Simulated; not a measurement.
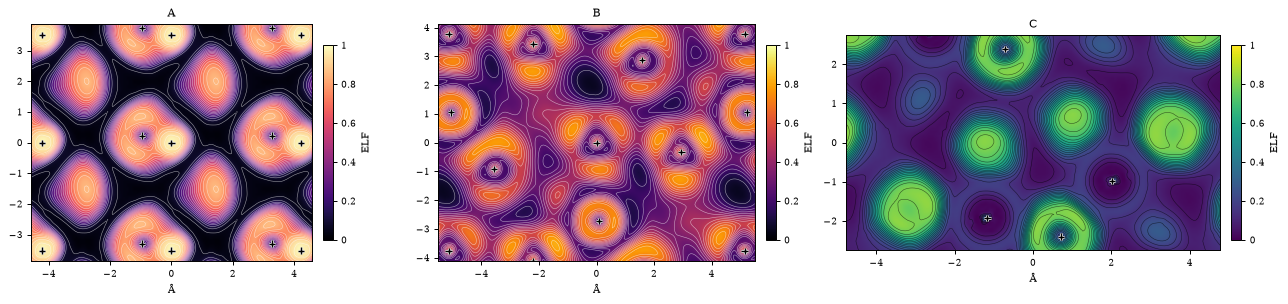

The electron localisation function of 3 systems, each on a plane through atoms (crosses mark nuclei in the plane).

All numbers below come from DFT, PBEsol, plane waves, PAW.

System 1: Ga$_{2}$O$_{3}$, the (111) plane of the calculation cell. Space group R-3c; started from the corundum prototype, which need not be the ambient phase; changed on purpose from its base cell (shaken).

System 2: Si$_{2}$Mo, the (100) plane of the conventional cell. Space group Ama2; a cell that goes back to a database of computed crystals (as listed there, or changed since), not necessarily the ambient phase; started from the K2O-143 prototype, which need not be the ambient phase; changed on purpose from its base cell (shaken); computed without spin polarisation.

```yaml
crystal:
  lattice:
    - [6.58517, 0.00133, -0.00149]
    - [-0.00301, 8.91869, -5.13204]
    - [0.00067, 3.76680, 6.54605]
  atoms:
    - { symbol: Si, position: [0.25000, 0.47175, 0.53109] }
    - { symbol: Si, position: [0.25000, 0.97175, 0.03109] }
    - { symbol: Si, position: [0.53568, 0.36830, 0.33515] }
    - { symbol: Si, position: [0.53568, 0.86830, 0.83515] }
    - { symbol: Si, position: [0.46432, 0.13171, 0.83515] }
    - { symbol: Si, position: [0.46432, 0.63171, 0.33515] }
    - { symbol: Si, position: [0.25000, 0.31677, 0.91001] }
    - { symbol: Si, position: [0.25000, 0.81677, 0.41001] }
    - { symbol: Si, position: [0.50000, 0.00000, 0.41369] }
    - { symbol: Si, position: [0.50000, 0.50000, 0.91369] }
    - { symbol: Si, position: [0.25001, 0.18472, 0.48677] }
    - { symbol: Si, position: [0.25001, 0.68472, 0.98677] }
    - { symbol: Mo, position: [0.45885, 0.16264, 0.16733] }
    - { symbol: Mo, position: [0.45885, 0.66264, 0.66733] }
    - { symbol: Mo, position: [0.25000, 0.46452, 0.16976] }
    - { symbol: Mo, position: [0.25000, 0.96452, 0.66976] }
    - { symbol: Mo, position: [0.54115, 0.33736, 0.66733] }
    - { symbol: Mo, position: [0.54115, 0.83736, 0.16733] }
    - { symbol: Si, position: [0.75000, 0.02825, 0.03109] }
    - { symbol: Si, position: [0.75000, 0.52825, 0.53109] }
    - { symbol: Si, position: [0.96432, 0.36830, 0.33515] }
    - { symbol: Si, position: [0.96432, 0.86830, 0.83515] }
    - { symbol: Si, position: [0.03567, 0.13171, 0.83516] }
    - { symbol: Si, position: [0.03567, 0.63171, 0.33516] }
    - { symbol: Si, position: [0.75000, 0.31528, 0.98678] }
    - { symbol: Si, position: [0.75000, 0.81528, 0.48678] }
    - { symbol: Si, position: [0.00000, 0.00000, 0.41369] }
    - { symbol: Si, position: [0.00000, 0.50000, 0.91369] }
    - { symbol: Si, position: [0.75000, 0.18323, 0.41001] }
    - { symbol: Si, position: [0.75000, 0.68323, 0.91001] }
    - { symbol: Mo, position: [0.04115, 0.16265, 0.16733] }
    - { symbol: Mo, position: [0.04115, 0.66265, 0.66733] }
    - { symbol: Mo, position: [0.75000, 0.03548, 0.66977] }
    - { symbol: Mo, position: [0.75000, 0.53548, 0.16977] }
    - { symbol: Mo, position: [0.95885, 0.33736, 0.66733] }
    - { symbol: Mo, position: [0.95885, 0.83736, 0.16733] }
```

System 3: LuHO$_{2}$, the (001) plane of the conventional cell. Space group P2₁; a cell that goes back to a database of computed crystals (as listed there, or changed since), not necessarily the ambient phase; started from the database structure prototype, which need not be the ambient phase.

```
Lu H O
1.0
     4.21742    0.00000    0.00161
     0.00000    3.51992    0.00000
    -1.91444    0.00000    5.47368
Lu H O
2 2 4
Direct
  0.33310 0.23030 0.18835
  0.66690 0.73030 0.81165
  0.98278 0.17338 0.57094
  0.01722 0.67338 0.42906
  0.76728 0.23268 0.05293
  0.23272 0.73268 0.94707
  0.75262 0.23848 0.55918
  0.24738 0.73848 0.44082
```

Question: Which map belongs to which system?

Answer: Panel A is system 3, LuHO$_{2}$: the plane holds H and O. O–H (0.98 Å): the ELF climbs to about 1 towards the hydrogen, as it does in any bond to H; an ordinary covalent bond to hydrogen. Panel B is system 2, Si$_{2}$Mo: the plane holds Si and Mo. Si–Mo (2.48 Å): the ELF peaks at about 0.75 in the valence shell of Si, 0.9 Å from its nucleus, and is about 0.40 at the midpoint. Panel C is system 1, Ga$_{2}$O$_{3}$: the plane holds Ga and O. Ga–O (1.93 Å): the ELF peaks at about 0.85 in the valence shell of O, 0.6 Å from its nucleus, and is about 0.35 at the midpoint.

Cost: 3 timed runs behind this (PBEsol relaxation; inputs of 8 to 20 atoms) needed 53 s to 3.4 min of wall time each, on 2 threads of AMD EPYC 7R13 (Zen 3), plus one NVIDIA H100 GPU for 2 of the runs. The hosts were shared, and the program was a development build.
